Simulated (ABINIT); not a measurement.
# Geometry relaxation of TiAl (part 4 of 4)

Continued. System: TiAl (P4/mmm, 2 atoms in the cell). Method: Kohn-Sham DFT of a periodic cell, LDA, JTH PAW LDA v2.0, no spin polarisation (ABINIT 10.8.3); cutoff 408.17 eV, 9×9×7 k-mesh, fermi-dirac of 0.05 eV. The structure derives from an entry of the Crystallography Open Database.

Geometry of the input (Å; fractional positions):
```
2.8373  0.0000  0.0000
0.0000  2.8373  0.0000
0.0000  0.0000  4.0591
Ti 0.0000  0.0000  0.0000
Al 0.5000  0.5000  0.5000
```

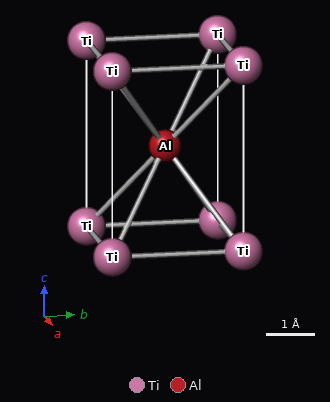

The input geometry (ball-and-stick view of the cell of the calculation, seen slightly off an axis).

Key numbers:

```tsv
quantity	value
outcome	converged
space group (tolerance 0.01 Å)	P4/mmm (123)
electrons treated	15
free energy	−1656.8741 eV
Fermi energy	8.908 eV
gap on the k-point mesh	none (metallic)
pressure	−0.01 GPa
final volume	30.69 Å³
largest force (length of the vector) at the end	under 0.001 eV/Å
final cell	a = 2.768 Å, b = 2.768 Å, c = 4.005 Å, α = 90.00°, β = 90.00°, γ = 90.00°
hardware	1 thread of AMD EPYC (Zen 3), 32 GiB of memory available, shared host
wall time	70 s
peak memory	0.1 GiB
```
